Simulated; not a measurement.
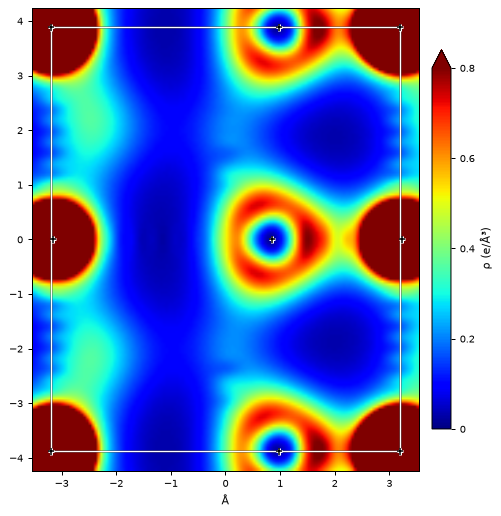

The valence pseudo-density on a plane through atoms (crosses mark nuclei in the plane).

These are results of DFT PBE, scalar-relativistic, plane waves, PAW, not measurements.

Candidates:
A. BP, a = 4.55 Å, b = 4.55 Å, c = 4.55 Å, α = 90.00°, β = 90.00°, γ = 90.00°. Space group F-43m; a cell that goes back to a database of computed crystals (as listed there, or changed since), not necessarily the ambient phase.
B. Ga₇NiP₈ (cell charge +1, with a compensating background) (cell with a defect), a = 6.39 Å, b = 7.76 Å, c = 7.76 Å, α = 120.00°, β = 90.00°, γ = 90.00°. Spin-polarised.
C. TaN, a = 3.01 Å, b = 3.01 Å, c = 19.27 Å, α = 90.00°, β = 90.00°, γ = 120.00°. Space group P-3m1; a generated structure, not necessarily the stable one.

Question: Which system is this?

Answer: Candidate B: Ga₇NiP₈ on the (010) plane of the calculation cell, which holds Ni, Ga and P. Ni–P (2.21 Å): ρ is about 0.62 e/Å³ halfway. Ga–P (2.38 Å): ρ at the midpoint is about 0.49 e/Å³.

Time and hardware: 3 timed runs behind this (inputs of 2 to 16 atoms) took 1.9 s to 7.2 min of wall time each, on 1 to 4 threads of various Arm Neoverse and Intel Xeon processors. The hosts were shared with other jobs. The program was a development build.
